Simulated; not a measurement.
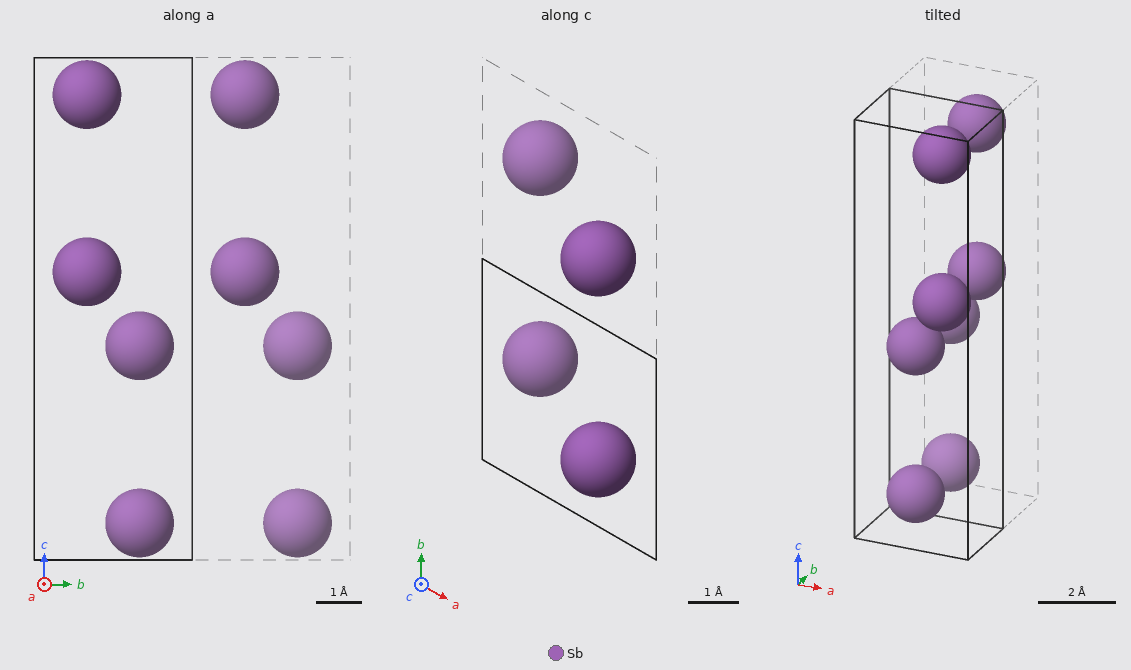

Figure: spheres-only view along the a axis, along the c axis and slightly off an axis. One conventional unit cell is drawn solid; the view covers 1×2×1 cells. Cell: a = 4.070 Å, b = 4.070 Å, c = 11.212 Å, α = 90.00°, β = 90.00°, γ = 120.00°.

What is this?

The element is antimony. The lattice is primitive hexagonal and the space group P6_3/mmc (No. 194). The cell holds four atoms. The neighbours of Sb are three Sb in a trigonal pyramidal arrangement at about 2.9 Å.

The structure comes from a structure listed in the Materials Project, with elements exchanged, so it need not be a known form of the compound. The geometry was optimised with the program, DFT PBE+D3(BJ), scalar-relativistic, plane waves, PAW.

Time and hardware: the PBE+D3(BJ) cell relaxation behind this (4 atoms in its input) took 1.9 min of wall time on one thread of Intel Xeon Platinum 8488C (Sapphire Rapids), with a peak memory of 0.58 GiB. The host was shared, and the program was a development build.
